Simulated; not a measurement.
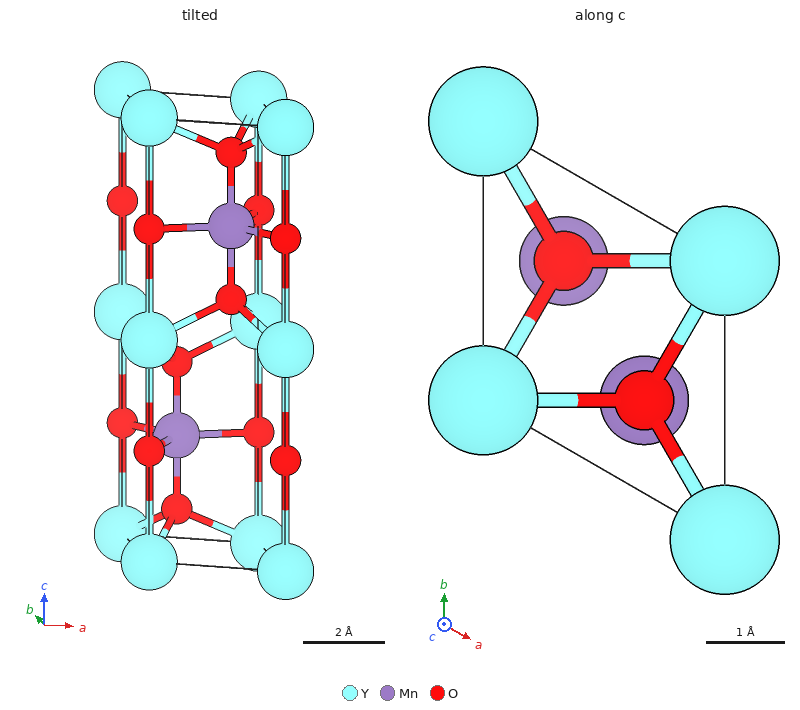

Shown here is a ball-and-stick view of the crystal, taken slightly off an axis and along the c axis. Lines trace the edges of the conventional unit cell. Cell: a = 3.61 Å, b = 3.61 Å, c = 11.31 Å, α = 90.00°, β = 90.00°, γ = 120.00°.

The structure was taken from a measured structure from the Crystallography Open Database. Earlier steps of the study may have refined or changed the cell and positions. It went into a calculation with the program.

State composition, symmetry and coordination.

The stoichiometry is YMnO3. The space group is P6_3/mmc (No. 194); the lattice is primitive hexagonal. The cell holds 10 atoms (2 Y, 2 Mn, 6 O), Z = 2. The numbers of neighbours within bonding distance are Y 8, Mn 5 and O 4 to 5 (mean 4.3).

Method used: DFT LDA, scalar-relativistic, plane waves, PAW. It ran with a plane-wave cutoff of 420 eV, 12×12×4 k-mesh, Gaussian smearing of 0.1 eV, collinear spins.

Which atoms carry magnetic moments in this run, and how do they order?

The state reached is ferromagnetic. Sizes: Mn 3.1 μB; net moment 8.0 μB in the run's cell of 10 atoms.

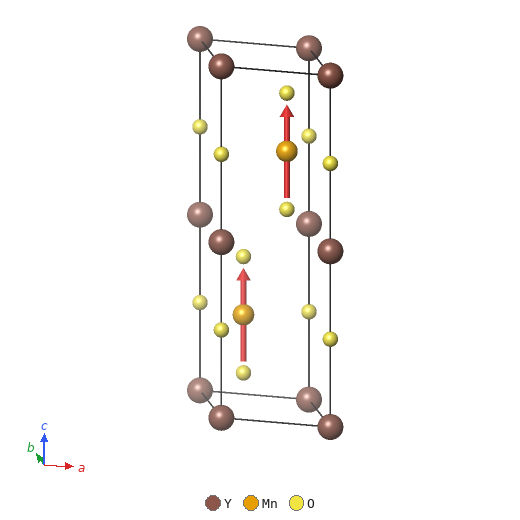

Site moments above 0.25 μB as arrows, small induced ones on non-metal atoms left out (red along the largest or up, blue against, purple across). The run's cell of 10 atoms is drawn.

Is the electronic structure metallic or gapped?

No gap: in this calculation bands cross the Fermi level.

Predict the Bader charges.

Y +2.18 e; Mn +1.61 e; O -1.30 to -1.19 e.

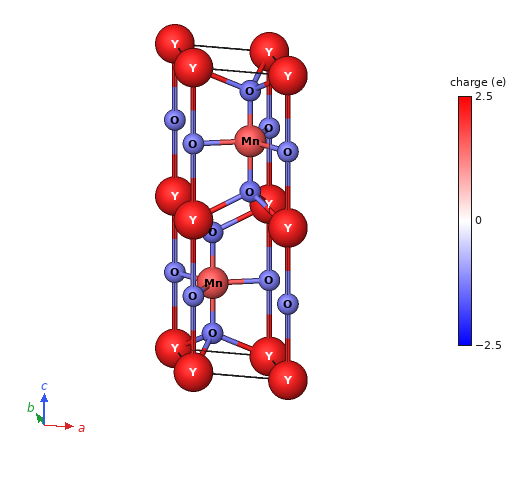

The atoms coloured by those charges. The run's cell of 10 atoms is drawn.

Has the structure come to rest?

No. The largest force is 0.22 eV/Å, on O. The pressure is -10.9 GPa, so the cell would contract.

Timing: the LDA single point behind this (10 atoms in its input) took 3.2 min on 2 threads of Arm Neoverse V1, with a peak memory of 1.2 GiB. The command was `dft run input.yaml --threads 2 --pin off --max-ram 5120MiB --backend cpu --events-out ev --progress --plain --runs-dir out`. The host was shared with other jobs. The program was a development build.
